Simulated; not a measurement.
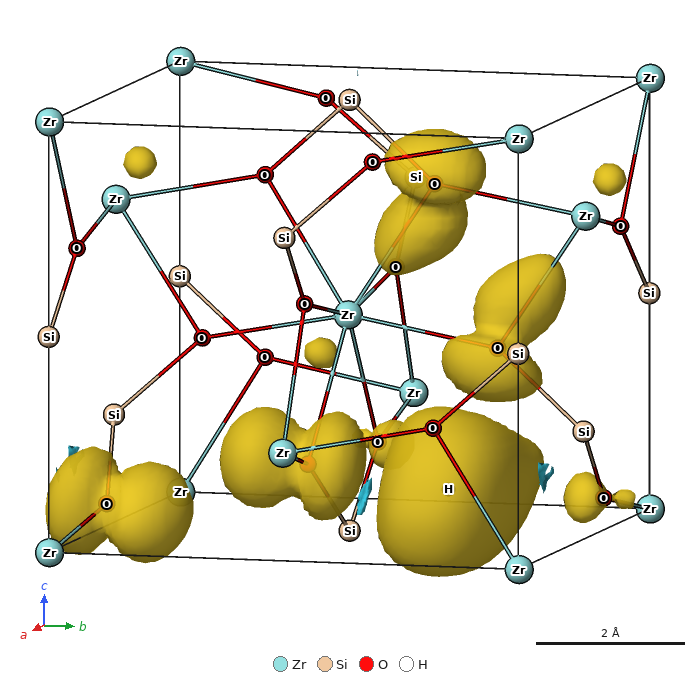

Figure. Zr$_{4}$Si$_{4}$HO$_{16}$ (cell with a defect). Isosurfaces of the spin density (up minus down) at +0.008 (yellow) and −0.008 e/Å³ (cyan), seen slightly off an axis. Sticks mark near contacts.

PAW files of the earlier set (soft_1); spin-polarised.

Level of theory: DFT PBE-D3(BJ), scalar-relativistic, plane waves, PAW.

In a PAW calculation such maps are meaningful between the atoms, not at the nuclei.

**Which atoms carry the moments, and with what signs?**

The largest spin moments sit on H: +0.5 μB in one cell of 25 atoms, with smaller moments on other sites: O (up to +0.09 μB): with much of the spin spread outside that site. The cell of the calculation (25 atoms) carries 1.0 μB of net spin moment.

Run time: the PBE-D3(BJ) relaxation behind this (25 atoms in its input) took 88 s (wall time) on 4 threads of Intel Xeon Platinum 8259CL (Skylake/Cascade Lake), with a peak memory of 1.1 GiB. The host was shared with other jobs. The program was a development build.
